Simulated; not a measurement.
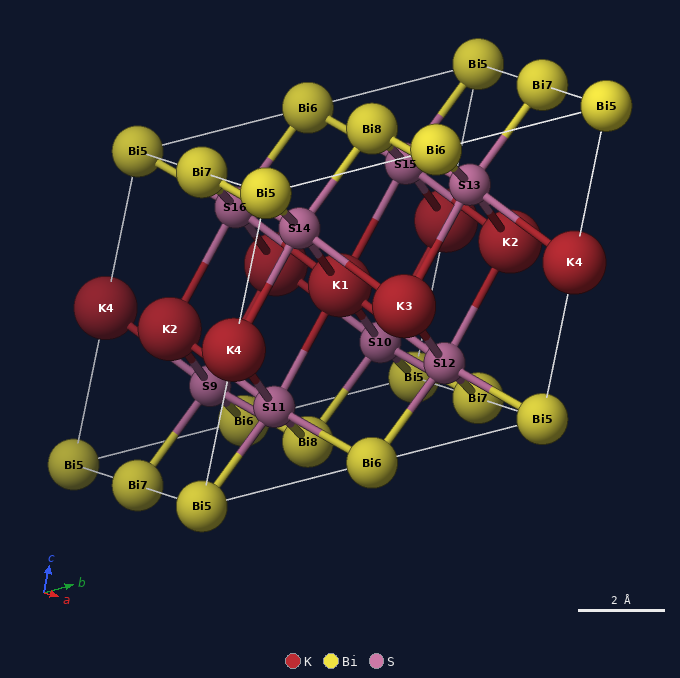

Fig. 1: The input geometry (ball-and-stick view of the cell of the calculation, seen slightly off an axis; atoms are numbered from 1 in the order of the input).

## KBiS₂: molecular dynamics (part 1 of 4)

KBiS₂ (R-3m, 16 atoms in the cell), computed with DFT PBEsol, scalar-relativistic, plane waves, PAW, no spin polarisation.

The structure derives from an entry of the Crystallography Open Database. Some settings of this run were made unusual or wrong on purpose. Figures and captions count atoms from 1; the log counts them from 0 in places.

### Log
```
Warning: md: disabling space-group detection — thermal motion breaks the input geometry's symmetry, so no spatial operation reduces the k-mesh or symmetrises the density; time reversal is kept, so that k and −k are solved as one point where they differ and the mesh holds both, and exact exchange and, on two spinor components, a DFT+U term hold to it where the run has them: on two components no moment then forms, and a state that bears one, which a typed moment (crystal.atoms[].spin; refused beside efield: under a hybrid functional) reaches, can lie lower, under hf by electronvolts; crystal.symmetry.detect: false (a key that needs symmetry detection or time reversal refuses this as the deck is read) with time_reversal: false beside it drops time reversal too
Warning: output.stress: scf.convergence.dr2_threshold = 1e-7 eV (the SCF's general default) is looser than the 1.6e-9 eV advised for a printed stress (1e-10 eV for each atom of the cell: 16). What an SCF threshold leaves in a stress goes as its square root, and in the free energy as the threshold itself, and one threshold admits the most on a small cell: of the crystals measured, under no hybrid functional and no lock of the moments, on runs that ended without the residual-converged pass, on stresses that held no estimate of that error, the worst erred by over 100 MPa in a component at 1e-7 eV an atom and by under 5 at 1e-10. Set scf.convergence.dr2_threshold to 1.6e-9 eV or tighter. The threshold is an SCF's pass mark: one that does not reach it within its budget of iterations ends unconverged, or closes short of it on a stop that the run arms, and scf.convergence.dr2_threshold's page says what that costs each kind of run
Engine: dft, aarch64-unknown-linux-gnu
Pseudopotentials: kind: paw
Pseudopotential: K, paw, valence charge 9, recommended cutoff 420 eV (normal), K.paw
Pseudopotential: Bi, paw, valence charge 15, recommended cutoff 420 eV (normal), Bi.paw
Pseudopotential: S, paw, valence charge 6, recommended cutoff 420 eV (normal), S.paw
Functional definition: PBEsol
  exchange = pbesol_x
  correlation = pbesol_c
Crystal: 16 atoms, lattice volume = 452.224 Å³
Basis set: ecut = 420 eV, 8815 PW (Γ), exchange–correlation on 120×120×120 points (8 copies of the dense FFT grid, shifted against one another)
Bands: 88, of which v1, the nominal top of the filled ones, is band 72 counted from 1 (71 counted from 0)
Symmetry: 1 space group operations
k-points: 4 of 8 (time reversal used)
Non-local potential: K, projectors of the file, l = 0: 3, l = 1: 2, l = 2: 2
Non-local potential: Bi, projectors of the file, l = 0: 2, l = 1: 2, l = 2: 2, l = 3: 2
Non-local potential: S, projectors of the file, l = 0: 2, l = 1: 2, l = 2: 2
PAW form: soft (Blöchl's): semilocal exchange-correlation on the pseudo side does not see the compensation charge
PAW frozen core: K, regenerated for the run's functional, and the local potential with it (the file was generated under x = pbe(κ = 0.804, μ = 0.2195149727645171), c = pbe(β = 0.06672455060314922))
PAW frozen core: Bi, regenerated for the run's functional, and the local potential with it (the file was generated under x = pbe(κ = 0.804, μ = 0.2195149727645171), c = pbe(β = 0.06672455060314922))
PAW frozen core: S, regenerated for the run's functional, and the local potential with it (the file was generated under x = pbe(κ = 0.804, μ = 0.2195149727645171), c = pbe(β = 0.06672455060314922))
PAW one-centre angular grid: K, 110 points (default); XC on 64 Gauss nodes
PAW one-centre angular grid: Bi, 590 points (default); XC on 64 Gauss nodes
PAW one-centre angular grid: S, 110 points (default); XC on 64 Gauss nodes
Initial density: superposition of atomic densities (neutral atoms: chi_scale 0, normalization atom), corrected by the library's trained network
Initial wavefunctions: pseudopotential atomic-orbital guess
Functional: x = pbesol(κ = 0.804, μ = 0.12345679012345678), c = pbesol(β = 0.046)
SCF iter   1: F=—  HF=-62124.370577 eV  |F-HF|=—  |Δ(HF+E_count)|=         —  Δρ=4.65e-3  dr2=1.89e-1  ethr=1.77e-3  ⟨swp⟩=7.8  Hψ=1588  notcnv=0
preconditioner: auto → Resta (q_TF=auto, 2.255 Å⁻¹)  ε∞=3.7  [insulator: Δε(μ)=1.925 eV  Ē_g=10.335 eV  σ=0.103 eV  W_gap=1.00  n_scr=76 (ndim 8)  ℏωp=17.1 eV  f_vac=0.042  D(μ)=0.00/eV (n_scr^D=0)  ε∞_Penn≈3.7]
SCF iter   2: F=—  HF=-62124.323090 eV  |F-HF|=—  |Δ(HF+E_count)|=   4.75e-2  Δρ=1.33e-3  dr2=9.84e-3  ethr=1.31e-4  ⟨swp⟩=2.0  Hψ=471  notcnv=0
SCF iter   3: F=—  HF=-62124.321376 eV  |F-HF|=—  |Δ(HF+E_count)|=   1.71e-3  Δρ=5.52e-4  dr2=1.64e-3  ethr=6.84e-6  ⟨swp⟩=2.8  Hψ=584  notcnv=0
SCF iter   4: F=—  HF=-62124.321553 eV  |F-HF|=—  |Δ(HF+E_count)|=   1.76e-4  Δρ=1.14e-4  dr2=8.96e-5  ethr=1.14e-6  ⟨swp⟩=2.8  Hψ=585  notcnv=0
SCF iter   5: F=—  HF=-62124.321722 eV  |F-HF|=—  |Δ(HF+E_count)|=   1.69e-4  Δρ=2.62e-5  dr2=3.67e-6  ethr=6.23e-8  ⟨swp⟩=2.0  Hψ=531  notcnv=0
SCF iter   6: F=—  HF=-62124.321729 eV  |F-HF|=—  |Δ(HF+E_count)|=   7.63e-6  Δρ=8.63e-6  dr2=7.08e-7  ethr=2.55e-9  ⟨swp⟩=2.0  Hψ=539  notcnv=0
SCF iter   7: F=—  HF=-62124.321730 eV  |F-HF|=—  |Δ(HF+E_count)|=   4.99e-7  Δρ=5.12e-6  dr2=3.34e-7  ethr=4.91e-10  ⟨swp⟩=2.0  Hψ=533  notcnv=0
SCF iter   8: F=-62124.321730 eV  HF=-62124.321730 eV  |F-HF|=1.21e-8  |Δ(HF+E_count)|=  2.84e-10  Δρ=1.14e-6  dr2=1.09e-8  ethr=6.94e-11  ⟨swp⟩=3.0  Hψ=1179  notcnv=0
SCF 1 converged in 8 iterations: F = -62124.321730 eV  dr2 = 1.09e-8
  greatest PAW one-centre occupation: 0.990 electrons in one spin orbital (limit 2), on the Bi atom at site 7 (counted from 0), in its partial waves of l = 2
md step     0: t =     0.00 fs  T =  1125.0 K  F+E_penalty+E_count = -62124.32173000 eV  E_kin = 2.326680 eV  P_inst = -2.3074 GPa  (8 SCF iters)
Initial density: handed on by an earlier stage of this run
Initial wavefunctions: those handed on with the density
iter 1 solved again at ethr=1.58e-4 eV; its pass at ethr=3.10e-3 eV (dr2=2.27e-1 eV) is discarded
SCF iter   1: F=—  HF=-62124.235728 eV  |F-HF|=—  |Δ(HF+E_count)|=         —  Δρ=5.11e-3  dr2=2.27e-1  ethr=1.58e-4  ⟨swp⟩=1.0  Hψ=2096  notcnv=0
preconditioner: auto → Resta (q_TF=auto, 2.255 Å⁻¹)  ε∞=3.7  [insulator: Δε(μ)=1.954 eV  Ē_g=10.421 eV  σ=0.103 eV  W_gap=1.00  n_scr=76 (ndim 8)  ℏωp=17.1 eV  f_vac=0.040  D(μ)=0.00/eV (n_scr^D=0)  ε∞_Penn≈3.7]
SCF iter   2: F=—  HF=-62124.178277 eV  |F-HF|=—  |Δ(HF+E_count)|=   5.75e-2  Δρ=2.24e-3  dr2=4.09e-2  ethr=1.58e-4  ⟨swp⟩=2.0  Hψ=402  notcnv=0
SCF iter   3: F=—  HF=-62124.167617 eV  |F-HF|=—  |Δ(HF+E_count)|=   1.07e-2  Δρ=7.81e-4  dr2=5.86e-3  ethr=2.84e-5  ⟨swp⟩=2.0  Hψ=542  notcnv=0
SCF iter   4: F=—  HF=-62124.166793 eV  |F-HF|=—  |Δ(HF+E_count)|=   8.24e-4  Δρ=2.83e-4  dr2=7.98e-4  ethr=4.07e-6  ⟨swp⟩=2.0  Hψ=408  notcnv=0
SCF iter   5: F=—  HF=-62124.166807 eV  |F-HF|=—  |Δ(HF+E_count)|=   1.43e-5  Δρ=1.08e-4  dr2=7.81e-5  ethr=5.54e-7  ⟨swp⟩=2.0  Hψ=419  notcnv=0
SCF iter   6: F=—  HF=-62124.166922 eV  |F-HF|=—  |Δ(HF+E_count)|=   1.15e-4  Δρ=5.63e-5  dr2=3.84e-5  ethr=5.42e-8  ⟨swp⟩=2.0  Hψ=453  notcnv=0
SCF iter   7: F=—  HF=-62124.166925 eV  |F-HF|=—  |Δ(HF+E_count)|=   3.42e-6  Δρ=1.29e-5  dr2=1.16e-6  ethr=2.67e-8  ⟨swp⟩=2.0  Hψ=422  notcnv=0
SCF iter   8: F=—  HF=-62124.166927 eV  |F-HF|=—  |Δ(HF+E_count)|=   1.76e-6  Δρ=4.68e-6  dr2=1.82e-7  ethr=8.09e-10  ⟨swp⟩=2.0  Hψ=542  notcnv=0
SCF iter   9: F=-62124.166927 eV  HF=-62124.166927 eV  |F-HF|=1.43e-9  |Δ(HF+E_count)|=   2.05e-7  Δρ=1.67e-6  dr2=2.60e-8  ethr=6.94e-11  ⟨swp⟩=4.0  Hψ=1089  notcnv=0
SCF 2 converged in 9 iterations: F = -62124.166927 eV  dr2 = 2.60e-8
md step     1: t =    12.00 fs  T =  1005.3 K  F+E_penalty+E_count = -62124.16692726 eV  E_kin = 2.079154 eV  P_inst = -1.8664 GPa  (9 SCF iters)
[... from here on the SCF iterations and repeated set-up lines of each step are left out, up to the last step ...]
SCF 3 converged in 9 iterations: F = -62123.848305 eV  dr2 = 2.27e-8
md step     2: t =    24.00 fs  T =  1244.6 K  F+E_penalty+E_count = -62123.84830514 eV  E_kin = 2.574082 eV  P_inst = -1.1424 GPa  (9 SCF iters)
SCF 4 converged in 9 iterations: F = -62123.452320 eV  dr2 = 3.63e-8
md step     3: t =    36.00 fs  T =   775.8 K  F+E_penalty+E_count = -62123.45231955 eV  E_kin = 1.604410 eV  P_inst = -1.0487 GPa  (9 SCF iters)
SCF 5 converged in 9 iterations: F = -62123.059539 eV  dr2 = 2.50e-8
md step     4: t =    48.00 fs  T =   917.2 K  F+E_penalty+E_count = -62123.05953873 eV  E_kin = 1.896834 eV  P_inst = -0.7814 GPa  (9 SCF iters)
SCF 6 converged in 9 iterations: F = -62122.880032 eV  dr2 = 1.15e-8
md step     5: t =    60.00 fs  T =   865.4 K  F+E_penalty+E_count = -62122.88003223 eV  E_kin = 1.789702 eV  P_inst = -0.8485 GPa  (9 SCF iters)
SCF 7 converged in 9 iterations: F = -62122.896554 eV  dr2 = 2.51e-8
md step     6: t =    72.00 fs  T =  1253.6 K  F+E_penalty+E_count = -62122.89655377 eV  E_kin = 2.592747 eV  P_inst = -0.4535 GPa  (9 SCF iters)
SCF 8 converged in 9 iterations: F = -62122.756637 eV  dr2 = 1.72e-8
md step     7: t =    84.00 fs  T =  1644.5 K  F+E_penalty+E_count = -62122.75663699 eV  E_kin = 3.401075 eV  P_inst = 0.2503 GPa  (9 SCF iters)
SCF 9 converged in 9 iterations: F = -62122.326058 eV  dr2 = 3.54e-8
md step     8: t =    96.00 fs  T =  1333.5 K  F+E_penalty+E_count = -62122.32605823 eV  E_kin = 2.757990 eV  P_inst = 0.6810 GPa  (9 SCF iters)
SCF 10 converged in 8 iterations: F = -62121.944971 eV  dr2 = 6.57e-8
md step     9: t =   108.00 fs  T =   735.9 K  F+E_penalty+E_count = -62121.94497112 eV  E_kin = 1.522040 eV  P_inst = 0.8750 GPa  (8 SCF iters)
SCF 11 converged in 9 iterations: F = -62122.079411 eV  dr2 = 4.07e-8
md step    10: t =   120.00 fs  T =   967.0 K  F+E_penalty+E_count = -62122.07941121 eV  E_kin = 1.999822 eV  P_inst = 0.5407 GPa  (9 SCF iters)
SCF 12 converged in 9 iterations: F = -62121.926377 eV  dr2 = 1.83e-8
md step    11: t =   132.00 fs  T =  1130.0 K  F+E_penalty+E_count = -62121.92637741 eV  E_kin = 2.336961 eV  P_inst = 0.4723 GPa  (9 SCF iters)
SCF 13 converged in 9 iterations: F = -62121.602270 eV  dr2 = 1.33e-8
md step    12: t =   144.00 fs  T =  1149.0 K  F+E_penalty+E_count = -62121.60227035 eV  E_kin = 2.376256 eV  P_inst = 0.7319 GPa  (9 SCF iters)
SCF 14 converged in 9 iterations: F = -62122.003826 eV  dr2 = 2.27e-8
md step    13: t =   156.00 fs  T =  1250.9 K  F+E_penalty+E_count = -62122.00382650 eV  E_kin = 2.587031 eV  P_inst = 0.1428 GPa  (9 SCF iters)
SCF 15 converged in 9 iterations: F = -62122.224091 eV  dr2 = 2.26e-8
md step    14: t =   168.00 fs  T =  1187.0 K  F+E_penalty+E_count = -62122.22409051 eV  E_kin = 2.454992 eV  P_inst = -0.1490 GPa  (9 SCF iters)
SCF 16 converged in 9 iterations: F = -62122.282631 eV  dr2 = 1.05e-8
md step    15: t =   180.00 fs  T =  1219.1 K  F+E_penalty+E_count = -62122.28263111 eV  E_kin = 2.521382 eV  P_inst = 0.2947 GPa  (9 SCF iters)
SCF 17 converged in 8 iterations: F = -62122.363548 eV  dr2 = 5.23e-8
md step    16: t =   192.00 fs  T =  1170.6 K  F+E_penalty+E_count = -62122.36354786 eV  E_kin = 2.421018 eV  P_inst = 0.5606 GPa  (8 SCF iters)
SCF 18 converged in 9 iterations: F = -62122.335197 eV  dr2 = 3.33e-8
md step    17: t =   204.00 fs  T =  1337.8 K  F+E_penalty+E_count = -62122.33519694 eV  E_kin = 2.766766 eV  P_inst = 0.7682 GPa  (9 SCF iters)
SCF 19 converged in 8 iterations: F = -62121.985839 eV  dr2 = 8.10e-8
md step    18: t =   216.00 fs  T =  1226.8 K  F+E_penalty+E_count = -62121.98583875 eV  E_kin = 2.537190 eV  P_inst = 0.9731 GPa  (8 SCF iters)
SCF 20 converged in 9 iterations: F = -62121.890287 eV  dr2 = 1.78e-8
md step    19: t =   228.00 fs  T =  1281.6 K  F+E_penalty+E_count = -62121.89028701 eV  E_kin = 2.650601 eV  P_inst = 0.7713 GPa  (9 SCF iters)
SCF 21 converged in 9 iterations: F = -62121.976507 eV  dr2 = 4.22e-8
md step    20: t =   240.00 fs  T =  1427.6 K  F+E_penalty+E_count = -62121.97650701 eV  E_kin = 2.952437 eV  P_inst = 0.7170 GPa  (9 SCF iters)
SCF 22 converged in 9 iterations: F = -62121.910925 eV  dr2 = 1.48e-8
md step    21: t =   252.00 fs  T =  1194.6 K  F+E_penalty+E_count = -62121.91092488 eV  E_kin = 2.470724 eV  P_inst = 0.6781 GPa  (9 SCF iters)
SCF 23 converged in 9 iterations: F = -62121.923826 eV  dr2 = 1.50e-8
md step    22: t =   264.00 fs  T =  1398.3 K  F+E_penalty+E_count = -62121.92382553 eV  E_kin = 2.891858 eV  P_inst = 0.4230 GPa  (9 SCF iters)
SCF 24 converged in 9 iterations: F = -62122.239880 eV  dr2 = 2.78e-8
md step    23: t =   276.00 fs  T =   934.7 K  F+E_penalty+E_count = -62122.23987978 eV  E_kin = 1.933017 eV  P_inst = -0.0141 GPa  (9 SCF iters)
SCF 25 converged in 8 iterations: F = -62122.525958 eV  dr2 = 9.78e-8
md step    24: t =   288.00 fs  T =  1167.0 K  F+E_penalty+E_count = -62122.52595769 eV  E_kin = 2.413541 eV  P_inst = 0.3526 GPa  (8 SCF iters)
SCF 26 converged in 8 iterations: F = -62122.662038 eV  dr2 = 9.05e-8
md step    25: t =   300.00 fs  T =  1032.5 K  F+E_penalty+E_count = -62122.66203812 eV  E_kin = 2.135416 eV  P_inst = 0.6881 GPa  (8 SCF iters)
SCF 27 converged in 9 iterations: F = -62122.418004 eV  dr2 = 1.82e-8
md step    26: t =   312.00 fs  T =  1052.9 K  F+E_penalty+E_count = -62122.41800386 eV  E_kin = 2.177641 eV  P_inst = 1.3176 GPa  (9 SCF iters)
SCF 28 converged in 8 iterations: F = -62121.920649 eV  dr2 = 5.09e-8
md step    27: t =   324.00 fs  T =  1329.0 K  F+E_penalty+E_count = -62121.92064893 eV  E_kin = 2.748500 eV  P_inst = 2.3280 GPa  (8 SCF iters)
SCF 29 converged in 8 iterations: F = -62121.648240 eV  dr2 = 5.34e-8
md step    28: t =   336.00 fs  T =  1556.9 K  F+E_penalty+E_count = -62121.64824029 eV  E_kin = 3.219878 eV  P_inst = 2.9366 GPa  (8 SCF iters)
iter 1 solved again at ethr=1.84e-4 eV; its pass at ethr=3.10e-3 eV (dr2=2.65e-1 eV) is discarded
SCF iter   1: F=—  HF=-62121.844407 eV  |F-HF|=—  |Δ(HF+E_count)|=         —  Δρ=5.62e-3  dr2=2.64e-1  ethr=1.84e-4  ⟨swp⟩=1.0  Hψ=2259  notcnv=0
preconditioner: auto → Resta (q_TF=auto, 2.255 Å⁻¹)  ε∞=3.6  [insulator: Δε(μ)=1.893 eV  Ē_g=10.595 eV  σ=0.103 eV  W_gap=1.00  n_scr=76 (ndim 8)  ℏωp=17.1 eV  f_vac=0.057  D(μ)=0.00/eV (n_scr^D=0)  ε∞_Penn≈3.6]
SCF iter   2: F=—  HF=-62121.779803 eV  |F-HF|=—  |Δ(HF+E_count)|=   6.46e-2  Δρ=2.57e-3  dr2=4.18e-2  ethr=1.84e-4  ⟨swp⟩=2.0  Hψ=523  notcnv=0
SCF iter   3: F=—  HF=-62121.769873 eV  |F-HF|=—  |Δ(HF+E_count)|=   9.93e-3  Δρ=8.65e-4  dr2=6.94e-3  ethr=2.90e-5  ⟨swp⟩=2.0  Hψ=540  notcnv=0
SCF iter   4: F=—  HF=-62121.768969 eV  |F-HF|=—  |Δ(HF+E_count)|=   9.04e-4  Δρ=3.17e-4  dr2=7.55e-4  ethr=4.82e-6  ⟨swp⟩=2.0  Hψ=409  notcnv=0
SCF iter   5: F=—  HF=-62121.769028 eV  |F-HF|=—  |Δ(HF+E_count)|=   5.84e-5  Δρ=1.09e-4  dr2=9.32e-5  ethr=5.24e-7  ⟨swp⟩=2.0  Hψ=491  notcnv=0
SCF iter   6: F=—  HF=-62121.769139 eV  |F-HF|=—  |Δ(HF+E_count)|=   1.12e-4  Δρ=4.96e-5  dr2=2.14e-5  ethr=6.47e-8  ⟨swp⟩=2.0  Hψ=445  notcnv=0
SCF iter   7: F=—  HF=-62121.769149 eV  |F-HF|=—  |Δ(HF+E_count)|=   9.19e-6  Δρ=1.46e-5  dr2=2.12e-6  ethr=1.49e-8  ⟨swp⟩=2.0  Hψ=501  notcnv=0
SCF iter   8: F=—  HF=-62121.769150 eV  |F-HF|=—  |Δ(HF+E_count)|=   1.38e-6  Δρ=5.62e-6  dr2=2.63e-7  ethr=1.47e-9  ⟨swp⟩=2.0  Hψ=531  notcnv=0
SCF iter   9: F=-62121.769150 eV  HF=-62121.769150 eV  |F-HF|=1.90e-9  |Δ(HF+E_count)|=   2.76e-7  Δρ=2.27e-6  dr2=5.21e-8  ethr=6.94e-11  ⟨swp⟩=4.0  Hψ=1136  notcnv=0
SCF 30 converged in 9 iterations: F = -62121.769150 eV  dr2 = 5.21e-8
md step    29: t =   348.00 fs  T =  1113.4 K  F+E_penalty+E_count = -62121.76915022 eV  E_kin = 2.302728 eV  P_inst = 2.2653 GPa  (9 SCF iters)
```

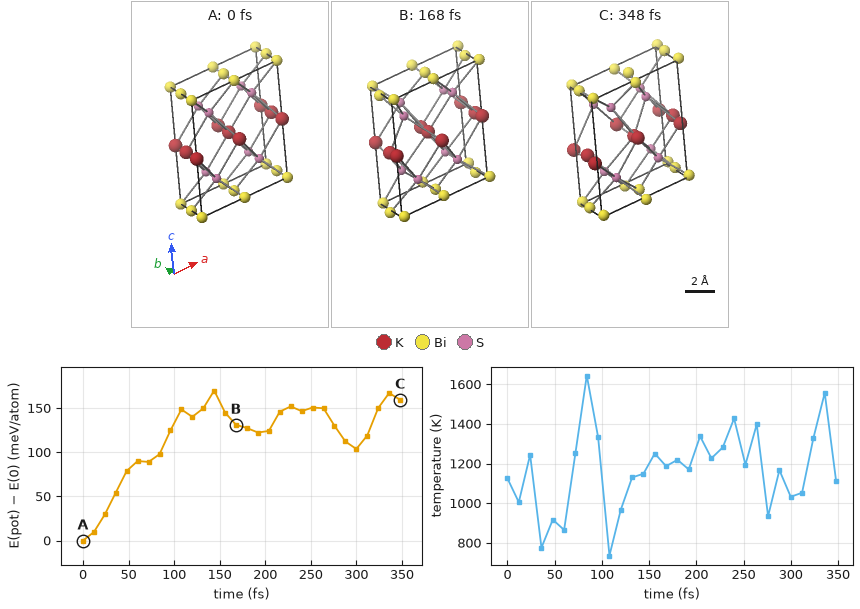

Fig. 2: Frames of the molecular dynamics (ball-and-stick, reduced simulation cell, seen slightly off an axis) above the curves, on which the letters mark them. The trajectory kept here has 30 frames over 348 fs. The temperature starts at 1125 K, ranges from 736 to 1644 K and averages 1230 K over the second half. The potential energy ends 159.5 meV/atom above its first value. With the common drift removed, the root-mean-square displacement is 0.39 Å.

The PBEsol dynamics run behind this (16 atoms in its input) took 3.1 min of wall time on 4 threads (processor not recorded). Command: `dft run input.yaml --threads 4 --pin off --max-ram 5120MiB --backend cpu --events-out ev --progress --plain --runs-dir out`. The program was a development build.
